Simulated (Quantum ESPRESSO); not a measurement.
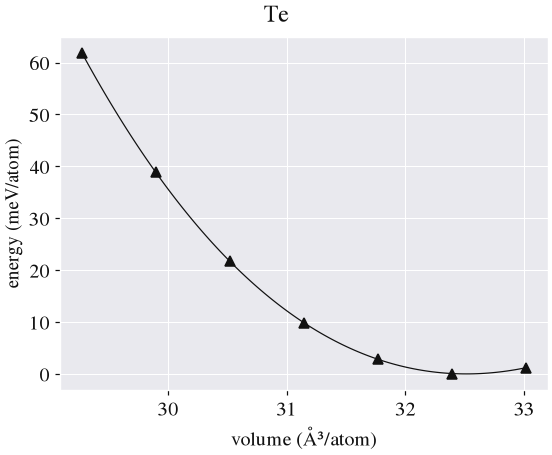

The picture above shows the energy against volume for Te, space group R-3m (No. 166).

The given structure:
```yaml
crystal:
  lattice:
    - [2.30590, 1.33131, 1.69095]
    - [-2.30590, 1.33131, 1.69095]
    - [0.00000, -2.66263, 1.69095]
  atoms:
    - { symbol: Te, position: [0.50000, 0.50000, 0.50000] }
```

Computed with Quantum ESPRESSO 7.5: plane-wave DFT, no spin polarisation; energies at scaled volumes of the given cell, shape and fractions fixed, counted from the fit's minimum, third-order Birch-Murnaghan fit. Level: PBE.

- k mesh: 9×9×9
- occupations: Fermi–Dirac
- smearing width: 0.05 eV
- potentials: SSSP 1.3 efficiency PBE
- wave cutoff: 748.3 eV
- density cutoff: 5987 eV

From this curve and the settings, what does the calculation give for the pressure at the same points?

The pressure falls from 6.73 GPa at volume 29.28 Å³/atom to −0.75 GPa at 33.02 Å³/atom, and changes sign near 32.52 Å³/atom.

```tsv
volume (Å³/atom)	pressure (GPa)
29.28	6.73
29.90	5.14
30.52	3.70
31.15	2.40
31.77	1.24
32.39	0.19
33.02	-0.75
```

Caveats: the atomic fractions, and in a volume scan the shape, are frozen while scaling, which makes layered, chain and framework solids too stiff.

A run of the PBE equation of state behind this took 2.2 min on one thread of Intel Xeon Platinum 8259CL (Skylake/Cascade Lake). The command was `OMP_NUM_THREADS=1 pw.x -in pw.in > pw.out`. The host was shared, so the time is rough.
